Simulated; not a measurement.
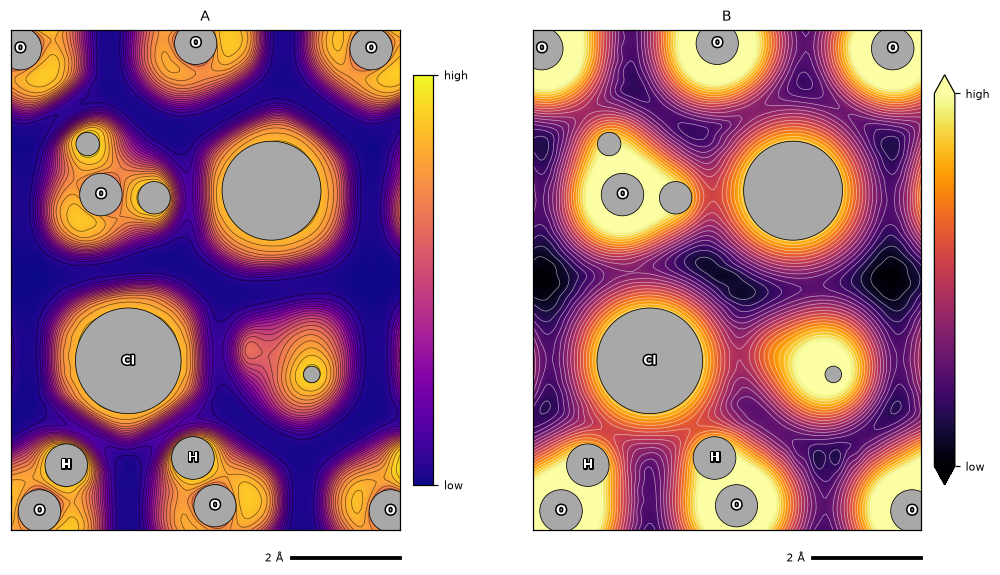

CaH₈Cl₂O₄: 2 fields on the (100) plane of the conventional cell, with unlabelled colour scales. Grey discs cover the atomic cores.

Space group P-1; a cell that goes back to a database of computed crystals (as listed there, or changed since), not necessarily the ambient phase; not relaxed (largest force 0.4 eV/Å).

Theory: DFT, PBE, plane-wave PAW, default files, scalar-relativistic.

```xyz
30
Lattice="6.4271 0.0000 0.0000 -2.2722 6.1066 0.0000 -1.1744 -0.8186 8.4719" Properties=species:S:1:pos:R:3 pbc="T T T"
Ca    5.7722    0.5418    2.1686
Ca   -2.7918    4.7462    6.3033
H     3.5930    4.0519    0.6527
H    -0.6126    1.2361    7.8192
H     2.3732    4.8367    0.0844
H     0.6071    0.4513    8.3875
H     2.2819    0.2108    2.7355
H     0.6985    5.0771    5.7364
H    -0.3396    5.3448    1.5306
H     3.3200   -0.0568    6.9413
H     0.9725    3.0560    2.8907
H     2.0079    2.2320    5.5812
H     0.5003    3.1471    1.3989
H     2.4801    2.1409    7.0730
H     3.4778    2.1236    3.4223
H    -0.4974    3.1644    5.0496
H     3.8205    0.9351    4.4181
H    -0.8401    4.3529    4.0538
Cl    3.8126    1.7372    0.3838
Cl   -0.8323    3.5508    8.0881
Cl    2.7759    4.1891    3.5656
Cl    0.2045    1.0989    4.9063
O     3.3125    4.9593    0.3878
O    -0.3321    0.3287    8.0840
O    -0.7045    5.7392    2.3585
O     3.6849   -0.4512    6.1134
O     0.3515    2.6565    2.2462
O     2.6289    2.6315    6.2256
O     3.7165    1.1594    3.4641
O    -0.7361    4.1286    5.0078
```

Question: Match the panels to the quantities (electron localisation function and valence pseudo-density).

Answer: Panel A: electron localisation function. Panel B: valence pseudo-density. From the grid: O–H (0.99 Å): the density is about 3.7 e/Å³ at the midpoint; the ELF climbs to about 1 towards the hydrogen, as it does in any bond to H: an ordinary covalent bond to hydrogen.

Time and hardware: the run behind this (30 atoms in its input) took 38 s of wall time on one thread of Intel Xeon Platinum 8559C (Emerald Rapids). The command was `dft run input.yaml --threads 1 --pin off --max-ram 2560MiB --backend cpu --events-out ev --progress --plain --runs-dir out`. The host was shared, and the program was a development build.
